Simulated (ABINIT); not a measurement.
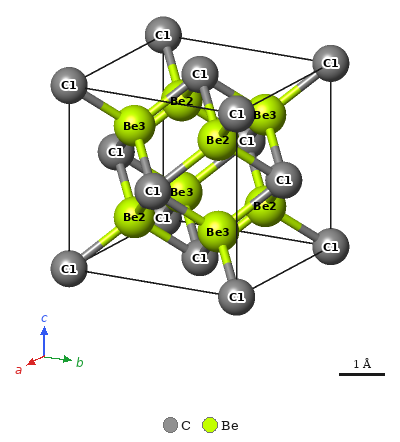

Figure 1. The starting structure (ball-and-stick view of the cell 4 times as large as that of the calculation, set on its symmetry axes, seen at an oblique angle; atoms are numbered from 1 in the order of the input). Near neighbours in the crystal (not all of them lie inside the picture): C has 8 Be at 1.87 Å; Be has 4 C at 1.87 Å.

**Geometry relaxation, with input and output: Be2C (part 1 of 2)**

- system: Be2C (3 atoms in the cell)
- method: Kohn-Sham DFT of a periodic cell, PBEsol, PseudoDojo NC SR PBEsol v0.4.1 standard, no spin polarisation (ABINIT 10.8.3)

The structure derives from an entry of the Crystallography Open Database.

## The program's output
```
.Version 10.8.3 of ABINIT
 Symmetries : space group Fm -3 m (#225); Bravais cF (face-center cubic)
================================================================================
 Values of the parameters that define the memory need of the present run
     intxc =       0    ionmov =       2      iscf =       7    lmnmax =       4
     lnmax =       4     mgfft =      40  mpssoang =       2    mqgrid =    3001
     natom =       3  nloc_mem =       1    nspden =       1   nspinor =       1
    nsppol =       1      nsym =      48    n1xccc =    2501    ntypat =       2
    occopt =       3   xclevel =       2
       mpw =        2421          nfft =       64000          nkpt =          29
================================================================================
================================================================================

--------------------------------------------------------------------------------
------------- Echo of variables that govern the present computation ------------
--------------------------------------------------------------------------------
 -outvars: echo values of preprocessed input variables --------
            acell      5.7859112250E+00  5.7859112250E+00  5.7859112250E+00 Bohr
              amu      1.20110000E+01  9.01218200E+00
          chkprim           0
      chksymtnons           0
          dilatmx      1.08000000E+00
             ecut      4.40000000E+01 Hartree
           ecutsm      5.00000000E-01 Hartree
           ionmov           2
              ixc     -116133
         kptrlatt        8    0    0      0    8    0      0    0    8
          kptrlen      4.62872898E+01
            natom           3
            nband          10
            ngfft          40      40      40
             nkpt          29
            nstep          80
             nsym          48
            ntime          50
           ntypat           2
           occopt           3
          optcell           2
           prtden           0
        prtebands           0
           prteig           0
            prtwf           0
            rprim      0.0000000000E+00  7.0710678120E-01  7.0710678120E-01
                       7.0710678120E-01  0.0000000000E+00  7.0710678120E-01
                       7.0710678120E-01  7.0710678120E-01  0.0000000000E+00
          spgroup         225
           tolmxf      2.00000000E-05
           tolsym      1.00000000E-06
           tolvrs      1.00000000E-12
           tsmear      1.83746611E-03 Hartree
            typat      1  2  2
           xangst      0.0000000000E+00  0.0000000000E+00  0.0000000000E+00
                       3.2475000000E+00  3.2475000000E+00  3.2475000000E+00
                       1.0825000000E+00  1.0825000000E+00  1.0825000000E+00
            xcart      0.0000000000E+00  0.0000000000E+00  0.0000000000E+00
                       6.1368855939E+00  6.1368855939E+00  6.1368855939E+00
                       2.0456285313E+00  2.0456285313E+00  2.0456285313E+00
             xred      0.0000000000E+00  0.0000000000E+00  0.0000000000E+00
                       7.5000000000E-01  7.5000000000E-01  7.5000000000E-01
                       2.5000000000E-01  2.5000000000E-01  2.5000000000E-01
            znucl        6.00000    4.00000

================================================================================

 chkinp: Checking input parameters for consistency.

================================================================================
== DATASET  1 ==================================================================

--- !DatasetInfo
iteration_state: {dtset: 1, }
dimensions: {natom: 3, nkpt: 29, mband: 10, nsppol: 1, nspinor: 1, nspden: 1, mpw: 2421, }
cutoff_energies: {ecut:  44.0, pawecutdg:  -1.0, }
electrons: {nelect:   1.20000000E+01, charge:   0.00000000E+00, occopt:   3.00000000E+00, tsmear:   1.83746611E-03, }
meta: {optdriver: 0, ionmov: 2, optcell: 2, iscf: 7, paral_kgb: 0, }
...

 Real(R)+Recip(G) space primitive vectors, cartesian coordinates (Bohr,Bohr^-1):
 R(1)=  0.0000000  4.0912571  4.0912571  G(1)= -0.1222118  0.1222118  0.1222118
 R(2)=  4.0912571  0.0000000  4.0912571  G(2)=  0.1222118 -0.1222118  0.1222118
 R(3)=  4.0912571  4.0912571  0.0000000  G(3)=  0.1222118  0.1222118 -0.1222118
 Unit cell volume ucvol=  1.3696207E+02 bohr^3
 Angles (23,13,12)=  6.00000000E+01  6.00000000E+01  6.00000000E+01 degrees

 getcut: wavevector=  0.0000  0.0000  0.0000  ngfft=  40  40  40
         ecut(hartree)=     51.322   => boxcut(ratio)=   2.14374

--- Pseudopotential description ------------------------------------------------
- pspini: atom type   1  psp file is ./C.upf
   6.00000   4.00000  180301                  znucl, zion, pspdat
12 -116133 1 -1 1248                          pspcod,pspxc,lmax,lloc,mmax
     nproj     2     2

- pspini: atom type   2  psp file is ./Be.upf
   4.00000   4.00000  180301                  znucl, zion, pspdat
12 -116133 1 -1 1358                          pspcod,pspxc,lmax,lloc,mmax
     nproj     2     2

   1.44899094E+02                                ecore*ucvol(ha*bohr**3)
--------------------------------------------------------------------------------

================================================================================

=== [ionmov= 2] Broyden-Fletcher-Goldfarb-Shanno method (forces)
================================================================================

--- Iteration: ( 1/50) Internal Cycle: (1/1)
--------------------------------------------------------------------------------

---SELF-CONSISTENT-FIELD CONVERGENCE--------------------------------------------

--- !BeginCycle
iteration_state: {dtset: 1, itime: 1, icycle: 1, }
solver: {iscf: 7, nstep: 80, nline: 4, wfoptalg: 0, }
tolerances: {tolvrs: 1.00E-12, }
...

     iter   Etot(hartree)      deltaE(h)  residm     vres2
 ETOT  1  -33.725265284162    -3.373E+01 2.186E-01 3.600E+02
 ETOT  2  -33.783367752432    -5.810E-02 7.380E-03 1.256E+02
 ETOT  3  -33.799792657030    -1.642E-02 6.368E-03 9.804E-01
 ETOT  4  -33.799892400403    -9.974E-05 1.259E-03 1.388E-02
 ETOT  5  -33.799894029002    -1.629E-06 3.257E-04 4.255E-05
 ETOT  6  -33.799894031898    -2.896E-09 2.735E-04 1.072E-07
 ETOT  7  -33.799894031903    -4.889E-12 1.444E-04 4.477E-10
 ETOT  8  -33.799894031904    -4.903E-13 1.159E-04 1.955E-12
 ETOT  9  -33.799894031904    -5.329E-13 7.147E-05 4.395E-14

 At SCF step    9       vres2   =  4.39E-14 < tolvrs=  1.00E-12 =>converged.

 Cartesian components of stress tensor (hartree/bohr^3)
  sigma(1 1)=  6.50111398E-05  sigma(3 2)=  0.00000000E+00
  sigma(2 2)=  6.50111398E-05  sigma(3 1)=  0.00000000E+00
  sigma(3 3)=  6.50111398E-05  sigma(2 1)=  0.00000000E+00

--- !ResultsGS
iteration_state: {dtset: 1, itime: 1, icycle: 1, }
comment   : Summary of ground state results
lattice_vectors:
- [  0.0000000,   4.0912571,   4.0912571, ]
- [  4.0912571,   0.0000000,   4.0912571, ]
- [  4.0912571,   4.0912571,   0.0000000, ]
lattice_lengths: [   5.78591,    5.78591,    5.78591, ]
lattice_angles: [ 60.000,  60.000,  60.000, ] # degrees, (23, 13, 12)
lattice_volume:   1.3696207E+02
convergence: {deltae: -5.329E-13, res2:  4.395E-14, residm:  7.147E-05, diffor: null, }
etotal    :  -3.37998940E+01
entropy   :   0.00000000E+00
fermie    :   3.01496280E-01
cartesian_stress_tensor: # hartree/bohr^3
- [  6.50111398E-05,   0.00000000E+00,   0.00000000E+00, ]
- [  0.00000000E+00,   6.50111398E-05,   0.00000000E+00, ]
- [  0.00000000E+00,   0.00000000E+00,   6.50111398E-05, ]
pressure_GPa:  -1.9127E+00
xred      :
- [  0.0000E+00,   0.0000E+00,   0.0000E+00,  C]
- [  7.5000E-01,   7.5000E-01,   7.5000E-01, Be]
- [  2.5000E-01,   2.5000E-01,   2.5000E-01, Be]
cartesian_forces: # hartree/bohr
- [ -0.00000000E+00,  -0.00000000E+00,  -0.00000000E+00, ]
- [ -0.00000000E+00,  -0.00000000E+00,  -0.00000000E+00, ]
- [ -0.00000000E+00,  -0.00000000E+00,  -0.00000000E+00, ]
force_length_stats: {min:   0.00000000E+00, max:   0.00000000E+00, mean:   0.00000000E+00, }
...

 Integrated electronic density in atomic spheres:
 ------------------------------------------------
 Atom  Sphere_radius  Integrated_density
    1        2.00000          4.15335274
    2        2.00000          3.48504979
    3        2.00000          3.48504979

---OUTPUT-----------------------------------------------------------------------

 Cartesian coordinates (xcart) [bohr]
  0.00000000000000E+00  0.00000000000000E+00  0.00000000000000E+00
  6.13688559392661E+00  6.13688559392661E+00  6.13688559392661E+00
  2.04562853130887E+00  2.04562853130887E+00  2.04562853130887E+00
 Reduced coordinates (xred)
  0.00000000000000E+00  0.00000000000000E+00  0.00000000000000E+00
  7.50000000000000E-01  7.50000000000000E-01  7.50000000000000E-01
  2.50000000000000E-01  2.50000000000000E-01  2.50000000000000E-01
 Cartesian forces (fcart) [Ha/bohr]; max,rms= 0.00000E+00 0.00000E+00 (free atoms)
 -0.00000000000000E+00 -0.00000000000000E+00 -0.00000000000000E+00
 -0.00000000000000E+00 -0.00000000000000E+00 -0.00000000000000E+00
 -0.00000000000000E+00 -0.00000000000000E+00 -0.00000000000000E+00
 Gradient of E wrt nuclear positions in reduced coordinates (gred)
  0.00000000000000E+00  0.00000000000000E+00  0.00000000000000E+00
  0.00000000000000E+00  0.00000000000000E+00  0.00000000000000E+00
  0.00000000000000E+00  0.00000000000000E+00  0.00000000000000E+00
 Scale of Primitive Cell (acell) [bohr]
  5.78591122499864E+00  5.78591122499864E+00  5.78591122499864E+00
 Real space primitive translations (rprimd) [bohr]
  0.00000000000000E+00  4.09125706261774E+00  4.09125706261774E+00
  4.09125706261774E+00  0.00000000000000E+00  4.09125706261774E+00
  4.09125706261774E+00  4.09125706261774E+00  0.00000000000000E+00
 Unitary Cell Volume (ucvol) [Bohr^3]=  1.36962066397293E+02
 Angles (23,13,12)= [degrees]
  6.00000000000000E+01  6.00000000000000E+01  6.00000000000000E+01
 Lengths [Bohr]
  5.78591122510872E+00  5.78591122510872E+00  5.78591122510872E+00
 Stress tensor in cartesian coordinates (strten) [Ha/bohr^3]
  6.50111397587066E-05  0.00000000000000E+00  0.00000000000000E+00
  0.00000000000000E+00  6.50111397587066E-05  0.00000000000000E+00
  0.00000000000000E+00  0.00000000000000E+00  6.50111397587040E-05
 Total energy (etotal) [Ha]= -3.37998940319042E+01

--- Iteration: ( 2/50) Internal Cycle: (1/1)
--------------------------------------------------------------------------------

---SELF-CONSISTENT-FIELD CONVERGENCE--------------------------------------------

--- !BeginCycle
iteration_state: {dtset: 1, itime: 2, icycle: 1, }
solver: {iscf: 7, nstep: 80, nline: 4, wfoptalg: 0, }
tolerances: {tolvrs: 1.00E-12, }
...

     iter   Etot(hartree)      deltaE(h)  residm     vres2
 ETOT  1  -33.799911742151    -3.380E+01 5.506E-05 3.345E-01
 ETOT  2  -33.799928709663    -1.697E-05 1.665E-05 1.605E-02
 ETOT  3  -33.799929296308    -5.866E-07 1.512E-05 6.827E-03
 ETOT  4  -33.799930092601    -7.963E-07 7.304E-06 5.350E-05
 ETOT  5  -33.799930095359    -2.759E-09 6.522E-06 4.315E-07
 ETOT  6  -33.799930095375    -1.607E-11 3.457E-06 7.043E-10
 ETOT  7  -33.799930095376    -6.182E-13 3.083E-06 2.378E-12
 ETOT  8  -33.799930095377    -8.384E-13 1.648E-06 5.339E-15

 At SCF step    8       vres2   =  5.34E-15 < tolvrs=  1.00E-12 =>converged.

 Cartesian components of stress tensor (hartree/bohr^3)
  sigma(1 1)=  2.50311228E-05  sigma(3 2)=  0.00000000E+00
  sigma(2 2)=  2.50311228E-05  sigma(3 1)=  0.00000000E+00
  sigma(3 3)=  2.50311228E-05  sigma(2 1)=  0.00000000E+00

--- !ResultsGS
iteration_state: {dtset: 1, itime: 2, icycle: 1, }
comment   : Summary of ground state results
lattice_vectors:
- [  0.0000000,   4.0832777,   4.0832777, ]
- [  4.0832777,   0.0000000,   4.0832777, ]
- [  4.0832777,   4.0832777,   0.0000000, ]
lattice_lengths: [   5.77463,    5.77463,    5.77463, ]
lattice_angles: [ 60.000,  60.000,  60.000, ] # degrees, (23, 13, 12)
lattice_volume:   1.3616226E+02
convergence: {deltae: -8.384E-13, res2:  5.339E-15, residm:  1.648E-06, diffor: null, }
etotal    :  -3.37999301E+01
entropy   :   0.00000000E+00
fermie    :   3.03628625E-01
cartesian_stress_tensor: # hartree/bohr^3
- [  2.50311228E-05,   0.00000000E+00,   0.00000000E+00, ]
- [  0.00000000E+00,   2.50311228E-05,   0.00000000E+00, ]
- [  0.00000000E+00,   0.00000000E+00,   2.50311228E-05, ]
pressure_GPa:  -7.3644E-01
xred      :
- [  0.0000E+00,   0.0000E+00,   0.0000E+00,  C]
- [  7.5000E-01,   7.5000E-01,   7.5000E-01, Be]
- [  2.5000E-01,   2.5000E-01,   2.5000E-01, Be]
cartesian_forces: # hartree/bohr
- [ -0.00000000E+00,  -0.00000000E+00,  -0.00000000E+00, ]
- [ -0.00000000E+00,  -0.00000000E+00,  -0.00000000E+00, ]
- [ -0.00000000E+00,  -0.00000000E+00,  -0.00000000E+00, ]
force_length_stats: {min:   0.00000000E+00, max:   0.00000000E+00, mean:   0.00000000E+00, }
...

 Integrated electronic density in atomic spheres:
 ------------------------------------------------
 Atom  Sphere_radius  Integrated_density
    1        2.00000          4.14983709
    2        2.00000          3.48576036
    3        2.00000          3.48576036
```

Cost: the PBEsol cell relaxation behind this (3 atoms in its input) took 52 s of wall time on one thread of Arm Neoverse V1. Launch command: `abinit run.abi > log 2>&1`. The host was shared with other jobs, which can slow a run.
